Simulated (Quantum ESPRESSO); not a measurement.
Electronic-structure run of WS2 (part 2 of 2)

The same run, continued: WS2 (P-6m2, 3 atoms in the cell); Kohn-Sham DFT of a periodic cell, PBE, PseudoDojo 0.4.1 SR PBE standard, no spin polarisation (Quantum ESPRESSO 7.5); cutoff 1006.82 eV, 10×10×2 k-mesh, fermi-dirac of 0.05 eV. The structure derives from a Materials Project entry.

Geometry of the input (Å; fractional positions):
```
3.1835  0.0000  0.0000
-1.5918  2.7570  0.0000
0.0000  0.0000  16.9506
W  0.0000  0.0000  0.0000
S  0.3333  0.6667  0.0920
S  0.3333  0.6667  0.9080
```

### What the program printed, continued
```
     iteration #  7     ecut=    74.00 Ry     beta= 0.50
     Davidson diagonalization with overlap
     ethr =  1.23E-08,  avg # of iterations =  4.0

     total energy              =    -196.03475292 Ry
     estimated scf accuracy    <       0.00000069 Ry

     iteration #  8     ecut=    74.00 Ry     beta= 0.50
     Davidson diagonalization with overlap
     ethr =  2.66E-09,  avg # of iterations =  2.0

     total energy              =    -196.03475307 Ry
     estimated scf accuracy    <       0.00000001 Ry

     iteration #  9     ecut=    74.00 Ry     beta= 0.50
     Davidson diagonalization with overlap
     ethr =  4.10E-11,  avg # of iterations =  4.0

     total energy              =    -196.03475307 Ry
     estimated scf accuracy    <          5.0E-09 Ry

     iteration # 10     ecut=    74.00 Ry     beta= 0.50
     Davidson diagonalization with overlap
     ethr =  1.93E-11,  avg # of iterations =  2.0

     End of self-consistent calculation

          k = 0.0000 0.0000 0.0000 ( 10809 PWs)   bands (ev):

   -73.7420 -37.9801 -37.8285 -37.8285 -14.4953 -12.8218  -6.0572  -2.6121
    -2.6121  -1.7838  -1.3678  -1.3678   0.2929   3.1810   3.1810   3.3610
     3.3610   5.2571   5.7911   5.8544

          k = 0.0000 0.0000-0.0939 ( 10780 PWs)   bands (ev):

   -73.7420 -37.9801 -37.8285 -37.8285 -14.4953 -12.8218  -6.0572  -2.6121
    -2.6121  -1.7838  -1.3678  -1.3678   0.2929   3.1810   3.1810   3.3610
     3.3610   5.3029   5.5846   6.0346

          k = 0.0000 0.1155 0.0000 ( 10789 PWs)   bands (ev):

   -73.7404 -37.9743 -37.8609 -37.8360 -14.3314 -12.7633  -5.8634  -3.0246
    -2.4520  -2.3426  -1.6179  -1.0959   0.1976   2.9953   3.0630   3.2175
     3.4823   5.6483   5.9868   6.3895

          k = 0.0000 0.1155-0.0939 ( 10810 PWs)   bands (ev):

   -73.7404 -37.9743 -37.8609 -37.8360 -14.3314 -12.7633  -5.8634  -3.0246
    -2.4520  -2.3426  -1.6179  -1.0959   0.1976   2.9954   3.0630   3.2175
     3.4823   5.7599   5.7822   6.5446

          k = 0.0000 0.2309 0.0000 ( 10790 PWs)   bands (ev):

   -73.7362 -37.9589 -37.9450 -37.8557 -13.8763 -12.6017  -5.3828  -3.8816
    -3.1530  -2.1531  -2.0280  -1.1747  -0.2320   2.6286   2.9486   3.2134
     4.1115   6.2603   6.5397   7.3880

          k = 0.0000 0.2309-0.0939 ( 10786 PWs)   bands (ev):

   -73.7362 -37.9589 -37.9450 -37.8557 -13.8763 -12.6017  -5.3828  -3.8816
    -3.1530  -2.1531  -2.0280  -1.1747  -0.2320   2.6287   2.9486   3.2134
     4.1115   6.3516   6.3934   7.7398

          k = 0.0000 0.3464 0.0000 ( 10784 PWs)   bands (ev):

   -73.7311 -38.0473 -37.9399 -37.8799 -13.2432 -12.3815  -5.3063  -4.2806
    -3.9657  -2.6749  -1.5123  -1.4996  -0.8071   2.7854   2.8368   3.7615
     4.6617   6.9287   7.3114   7.6342

          k = 0.0000 0.3464-0.0939 ( 10796 PWs)   bands (ev):

   -73.7311 -38.0473 -37.9399 -37.8799 -13.2432 -12.3815  -5.3063  -4.2806
    -3.9657  -2.6749  -1.5123  -1.4996  -0.8071   2.7854   2.8368   3.7615
     4.6617   6.9735   7.1935   7.7414

          k = 0.0000 0.4619 0.0000 ( 10820 PWs)   bands (ev):

   -73.7270 -38.1288 -37.9244 -37.8994 -12.6421 -12.1823  -5.9149  -4.5977
    -4.1243  -3.0291  -1.7311  -1.1352  -0.8380   2.9904   3.2387   4.2251
     4.9670   6.2215   7.7858   7.8377

          k = 0.0000 0.4619-0.0939 ( 10784 PWs)   bands (ev):

   -73.7270 -38.1288 -37.9244 -37.8994 -12.6421 -12.1823  -5.9149  -4.5977
    -4.1243  -3.0291  -1.7311  -1.1352  -0.8380   2.9904   3.2387   4.2251
     4.9670   6.2216   7.7777   7.8533

          k = 0.0000-0.5774 0.0000 ( 10798 PWs)   bands (ev):

   -73.7254 -38.1596 -37.9185 -37.9068 -12.3801 -12.0999  -6.2022  -4.8393
    -4.1341  -3.1529  -1.8039  -1.0097  -0.6246   3.1345   3.5981   4.3582
     5.0563   5.3912   7.9285   8.1790

          k = 0.0000-0.5774-0.0939 ( 10852 PWs)   bands (ev):

   -73.7254 -38.1596 -37.9185 -37.9068 -12.3801 -12.0999  -6.2022  -4.8393
    -4.1341  -3.1529  -1.8039  -1.0097  -0.6246   3.1345   3.5981   4.3582
     5.0563   5.3912   7.9283   8.1800

          k = 0.1000 0.1732 0.0000 ( 10797 PWs)   bands (ev):

   -73.7375 -37.9637 -37.9169 -37.8520 -14.0215 -12.6528  -5.5137  -3.6400
    -2.8482  -2.2131  -2.1875  -0.9510  -0.0644   2.6506   3.0027   3.0076
     4.0206   6.0999   6.3649   7.2315

          k = 0.1000 0.1732-0.0939 ( 10784 PWs)   bands (ev):

   -73.7375 -37.9637 -37.9169 -37.8520 -14.0215 -12.6528  -5.5137  -3.6400
    -2.8482  -2.2131  -2.1875  -0.9510  -0.0644   2.6506   3.0027   3.0076
     4.0205   6.1684   6.2486   7.5728

          k = 0.1000 0.2887 0.0000 ( 10799 PWs)   bands (ev):

   -73.7329 -38.0044 -37.9465 -37.8796 -13.4738 -12.4589  -5.1028  -4.2901
    -3.5605  -2.8627  -1.8936  -1.1013  -0.5380   2.4384   3.0035   3.2943
     4.6641   6.8049   7.0614   7.9492

          k = 0.1000 0.2887-0.0939 ( 10782 PWs)   bands (ev):

   -73.7329 -38.0044 -37.9465 -37.8796 -13.4738 -12.4589  -5.1028  -4.2901
    -3.5605  -2.8627  -1.8936  -1.1013  -0.5380   2.4384   3.0035   3.2943
     4.6640   6.8988   6.9251   8.2171

          k = 0.1000 0.4041 0.0000 ( 10793 PWs)   bands (ev):

   -73.7282 -38.0902 -37.9292 -37.9074 -12.8438 -12.2412  -5.5243  -4.3818
    -4.1283  -3.1137  -1.8663  -1.4725  -0.6388   2.6674   3.2382   3.8639
     4.9838   7.1246   7.7287   7.8612

          k = 0.1000 0.4041-0.0939 ( 10792 PWs)   bands (ev):

   -73.7282 -38.0902 -37.9292 -37.9074 -12.8438 -12.2412  -5.5243  -4.3818
    -4.1283  -3.1137  -1.8663  -1.4725  -0.6388   2.6674   3.2382   3.8639
     4.9837   7.1274   7.7780   7.7967

          k = 0.1000 0.5196 0.0000 ( 10798 PWs)   bands (ev):

   -73.7254 -38.1427 -37.9245 -37.9185 -12.3906 -12.0912  -5.9838  -4.8912
    -4.0740  -3.1714  -1.7837  -1.7507  -0.3879   3.0253   3.5600   4.3971
     4.8325   5.9016   8.3915   8.4861

          k = 0.1000 0.5196-0.0939 ( 10804 PWs)   bands (ev):

   -73.7254 -38.1427 -37.9245 -37.9185 -12.3906 -12.0912  -5.9838  -4.8912
    -4.0740  -3.1714  -1.7837  -1.7507  -0.3879   3.0253   3.5600   4.3971
     4.8325   5.9016   8.3965   8.4827

          k = 0.2000 0.3464 0.0000 ( 10762 PWs)   bands (ev):

   -73.7287 -38.0647 -37.9311 -37.9214 -12.9196 -12.2606  -5.2336  -4.2460
    -4.1430  -3.3020  -2.3267  -1.2302  -0.5647   2.4695   3.2912   3.5190
     5.1500   7.5775   7.8666   7.9705

          k = 0.2000 0.3464-0.0939 ( 10788 PWs)   bands (ev):

   -73.7287 -38.0647 -37.9311 -37.9214 -12.9196 -12.2606  -5.2336  -4.2460
    -4.1430  -3.3020  -2.3267  -1.2302  -0.5647   2.4695   3.2912   3.5190
     5.1500   7.6424   7.7561   7.9855

          k = 0.2000 0.4619 0.0000 ( 10783 PWs)   bands (ev):

   -73.7254 -38.1069 -37.9614 -37.9185 -12.4073 -12.0769  -5.5287  -4.9685
    -3.9149  -3.2271  -2.8185  -1.6240  -0.3181   2.7844   3.5694   3.8445
     5.3254   6.9138   8.4205   8.7578

          k = 0.2000 0.4619-0.0939 ( 10798 PWs)   bands (ev):

   -73.7254 -38.1069 -37.9614 -37.9185 -12.4073 -12.0769  -5.5287  -4.9685
    -3.9149  -3.2271  -2.8185  -1.6240  -0.3181   2.7844   3.5694   3.8445
     5.3254   6.9140   8.4289   8.7258

          k = 0.2000 0.5774 0.0000 ( 10792 PWs)   bands (ev):

   -73.7241 -38.1216 -37.9780 -37.9138 -12.1909 -11.9996  -5.6348  -5.2467
    -3.9958  -3.1112  -2.8912  -1.8626  -0.0570   2.6375   3.9833   3.9914
     5.3317   6.2361   8.5680   9.4824

          k = 0.2000 0.5774-0.0939 ( 10788 PWs)   bands (ev):

   -73.7241 -38.1216 -37.9780 -37.9138 -12.1909 -11.9996  -5.6348  -5.2467
    -3.9958  -3.1112  -2.8912  -1.8626  -0.0570   2.6375   3.9833   3.9914
     5.3317   6.2361   8.5680   9.4789

          k = 0.3000 0.5196 0.0000 ( 10804 PWs)   bands (ev):

   -73.7236 -38.0915 -38.0207 -37.9120 -12.1169 -11.9597  -5.4079  -5.2394
    -4.0026  -3.5465  -3.0183  -1.9575   0.1323   2.2849   3.7250   4.1923
     5.7434   6.8734   7.6520   9.4473

          k = 0.3000 0.5196-0.0939 ( 10794 PWs)   bands (ev):

   -73.7236 -38.0915 -38.0207 -37.9120 -12.1169 -11.9597  -5.4079  -5.2394
    -4.0026  -3.5465  -3.0183  -1.9575   0.1323   2.2849   3.7250   4.1923
     5.7434   6.8735   7.6520   9.4439

     the Fermi energy is     1.2639 ev

!    total energy              =    -196.03475307 Ry
     estimated scf accuracy    <          1.7E-10 Ry
     smearing contrib. (-TS)   =      -0.00000000 Ry
     internal energy E=F+TS    =    -196.03475307 Ry

     The total energy is F=E-TS. E is the sum of the following terms:
     one-electron contribution =    -864.41330071 Ry
     hartree contribution      =     432.56824770 Ry
     xc contribution           =     -45.90183869 Ry
     ewald contribution        =     281.71213862 Ry

     convergence has been achieved in  10 iterations

     Forces acting on atoms (cartesian axes, Ry/au):

     atom    1 type  1   force =    -0.00000000   -0.00000000    0.00000000
     atom    2 type  2   force =     0.00000000    0.00000000    0.01023627
     atom    3 type  2   force =     0.00000000    0.00000000   -0.01023627

     Total force =     0.014476     Total SCF correction =     0.000035

     Computing stress (Cartesian axis) and pressure

          total   stress  (Ry/bohr**3)                   (kbar)     P=        5.80
   0.00002946   0.00000000  -0.00000000            4.33        0.00       -0.00
   0.00000000   0.00002946   0.00000000            0.00        4.33        0.00
   0.00000000  -0.00000000   0.00005929            0.00       -0.00        8.72

=------------------------------------------------------------------------------=
   JOB DONE.
=------------------------------------------------------------------------------=
```

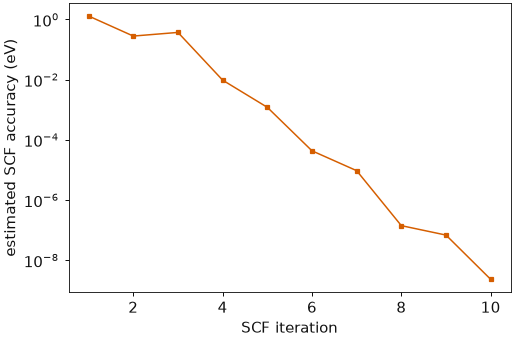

Figure 1. Convergence of the self-consistent field: estimated SCF accuracy against the iteration. The field takes 10 iterations in all.

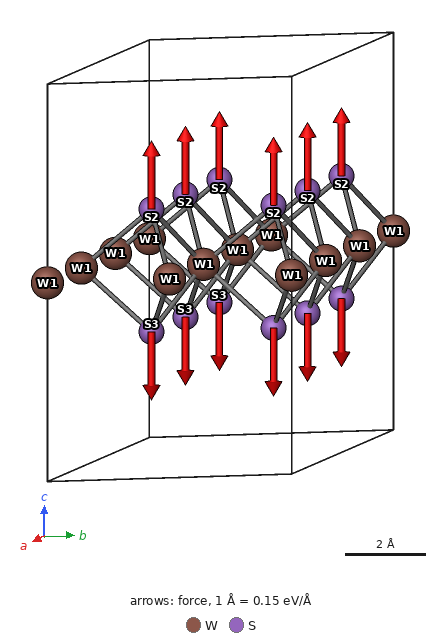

Figure 2. Forces on the atoms as red arrows (ball-and-stick view of the 3 × 2 repeat of the cell, with the vacuum cut short, seen slightly off an axis; atoms are numbered from 1 in the order of the input). The largest act on S2, S3 (0.26 eV/Å). The geometry is not a stationary point of this energy.

The PBE band structure behind this (3 atoms in its input) took 4.4 min (wall time) on one thread of Arm Neoverse V2. The host was shared with other jobs, which can slow a run.
